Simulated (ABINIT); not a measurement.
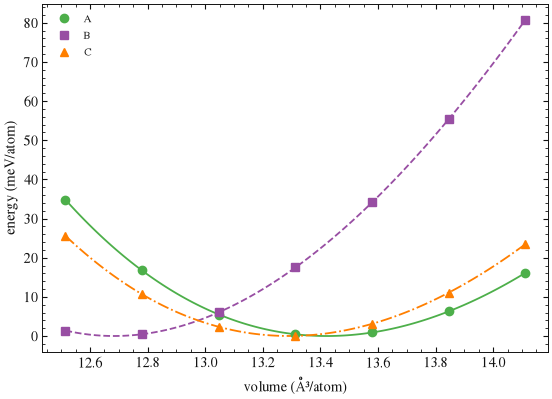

The plot gives the computed energy against volume, with one curve for each functional, for TiCo (space group Pm-3m). The labels are replaced by letters. In alphabetical order the cases are: PBE; PBEsol; r2SCAN.

Computed with ABINIT 10.8.3: plane-wave DFT, collinear spins; energies at scaled volumes of the given cell, shape and fractions fixed, counted from the fit's minimum, third-order Birch-Murnaghan fit. All runs: collinear spin.

| setting | value |
| --- | --- |
| occupations | Fermi–Dirac |
| smearing width | 0.05 eV |
| potentials | JTH PAW PBE v2.0 |

**Which letter stands for which functional?**

A: r2SCAN; B: PBEsol; C: PBE.

Caveats: coarse k mesh (r2SCAN, PBEsol); pressures at fixed basis lie under the slope of the energies.

Run times: 3 timed runs behind this (inputs of 2 atoms) took 6 to 7.7 min of wall time each, on 1 to 4 threads or MPI ranks of AMD EPYC 7R13 (Zen 3) or Arm Neoverse V2. The hosts were shared with other jobs.
